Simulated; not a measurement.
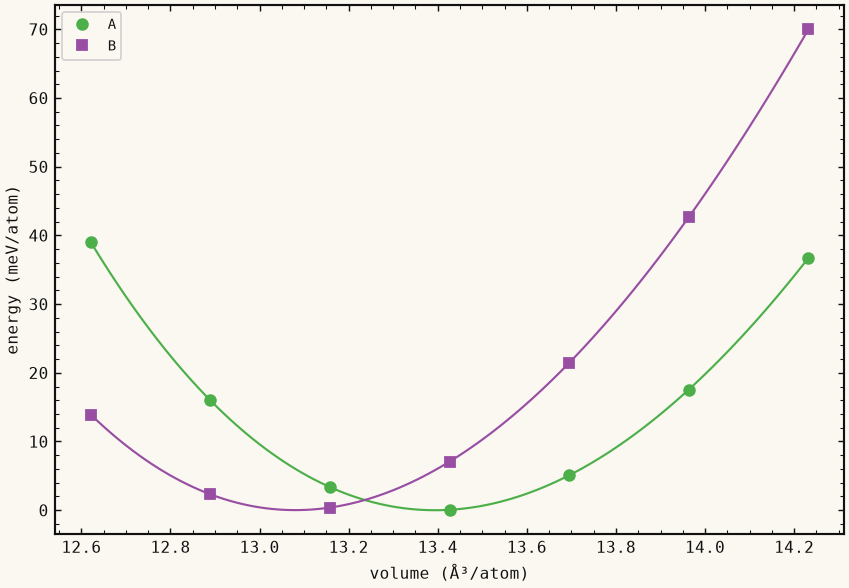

The figure compares two calculations of the energy against volume, each curve from its own zero. The first is for AlIr, space group Pm-3m (No. 221).

The cell holds 2 atoms.

Method: plane-wave DFT, no spin polarisation; energies at scaled volumes of the given cell, shape and fractions fixed, counted from the fit's minimum, third-order Birch-Murnaghan fit. Level: LDA.

k mesh 9×9×9; occupations Fermi–Dirac; smearing width 0.05 eV; potentials built-in PAW; wave cutoff 420 eV; density cutoff 1680 eV.

In the second, the level changes from LDA to r2SCAN. The second calculation uses wave cutoff 500.0 eV.

Q: Which of A and B is the second calculation, and what did the change do?

A: A. The equilibrium volume rises from 13.08 to 13.39 Å³/atom (+2.4 %) and the bulk modulus falls from 259 to 251 GPa (−3.1 %).

V0 and the bulk modulus come from third-order Birch–Murnaghan fits.

Run times: 16 timed runs behind this (inputs of 2 atoms) took 0.95 to 15 s of wall time each (median 2 s), on one thread of Intel Xeon at 2.3 GHz. The hosts were shared, so the times are rough. The program was a development build.
